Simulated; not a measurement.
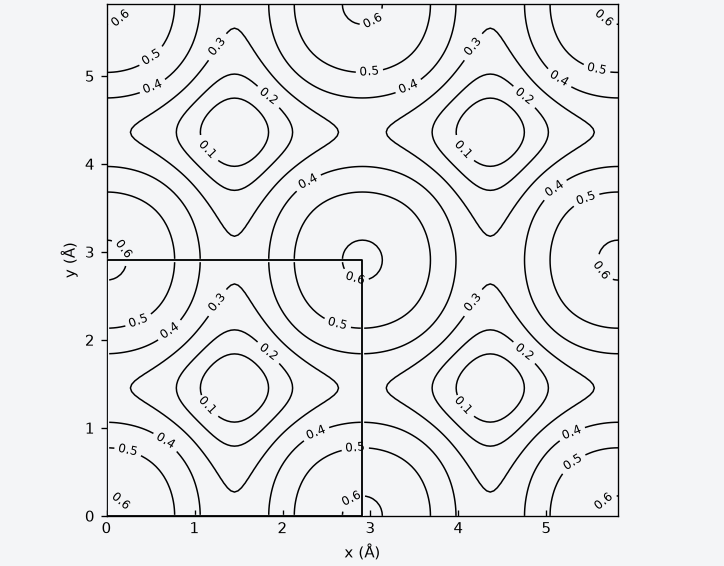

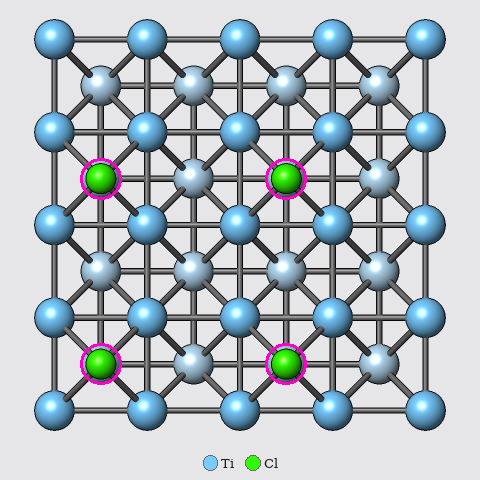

Energy landscape of Cl on a Ti(100) slab cut from the Fm-3m phase, its upper half relaxed before the scan (12 atoms of substrate and one adsorbate in a 2 × 2 cell). 
- Cl is moved over the surface cell; relaxed at each place: the height of the adsorbate's atoms; substrate rigid; the origin of the map has the adsorbate above Ti9.
- Places are given modulo a cell vector. The map is drawn in real space over the plane of the surface.
- The grid has 6 × 6 points; 10 points were computed and 26 follow by symmetry.
- Places are given in fractions of the 1 × 1 surface cell.
- Energies are in eV, from the lowest grid point.
- Level of theory: DFT PBE, scalar-relativistic, plane waves, PAW. Settings: cutoff 420 eV, k-mesh 5×5×1, gaussian smearing 0.1 eV, no spin polarisation.

Drawn: contour lines labelled in eV, the outline of one cell of the 2 × 2 shown. Between grid points the surface is interpolated. The second picture is the structure at the lowest point; rings mark the moved atoms.

Question: Summarise what can be read from the map.

Answer: The lowest grid point is at a fourfold hollow over a second-layer Ti atom, (3/6, 3/6) of the cell vectors. It is the only kind of minimum in the scanned range. The highest grid point, the top site over a surface Ti atom, (0/6, 0/6) of the cell vectors, lies 0.609 eV above the lowest. On the interpolated surface the easiest way out of the lowest well to its copy in the next cell or period passes a barrier of about 0.31 eV. At the lowest point the adsorbate has 4 Ti at 2.67 Å as nearest neighbours, at the highest 1 Ti at 2.31 Å. Its relaxed height above the top atom is 1.70 Å at the lowest and 2.31 Å at the highest point.

The input of one point:

```yaml
crystal:
  lattice:
    - [5.8150893847, 0.0, 0.0]
    - [0.0, 5.8150893847, 0.0]
    - [0.0, 0.0, 19.3059825527]
  atoms:
    - { symbol: Ti, position: [0.25, 0.25, 0.207189662] }
    - { symbol: Ti, position: [0.25, 0.75, 0.207189662] }
    - { symbol: Ti, position: [0.75, 0.25, 0.207189662] }
    - { symbol: Ti, position: [0.75, 0.75, 0.207189662] }
    - { symbol: Ti, position: [0.0, 0.0, 0.3057583567] }
    - { symbol: Ti, position: [0.0, 0.5, 0.3057583567] }
    - { symbol: Ti, position: [0.5, 0.0, 0.3057583567] }
    - { symbol: Ti, position: [0.5, 0.5, 0.3057583567] }
    - { symbol: Ti, position: [0.25, 0.25, 0.4043297217] }
    - { symbol: Ti, position: [0.25, 0.75, 0.4043297217] }
    - { symbol: Ti, position: [0.75, 0.25, 0.4043297217] }
    - { symbol: Ti, position: [0.75, 0.75, 0.4043297217] }
    - { symbol: Cl, position: [0.5, 0.5, 0.4832485883] }
basis:
  ecutwfc: 420
kpoints:
  mp_grid: { grid: [5, 5, 1] }
hamiltonian:
  xc: pbe
  pseudopotentials: { kind: paw, paw: { folder: soft_1 } }
scf:
  occupations: { method: gaussian, width: 0.1 }
output:
  forces: true
  eigenvalues: true
relax:
  adjacent_minimum: "off"
  f_tol: 0.025
  max_steps: 16
  constraints:
    - { sites: [0, 1, 2, 3, 4, 5, 6, 7, 8, 9, 10, 11] }
    - { sites: [12], fix: xy }
efield:
  axis: 3
  dipole_correction: true
  ramp_width: 0.04
```

Each point was launched as `dft run input.yaml --threads 4 --pin off --max-ram 12288MiB --backend cpu --events-out ev --progress --plain --runs-dir out`. The whole map (10 points run) took 7.4 min on 4 threads of Arm Neoverse V2, on a shared host.
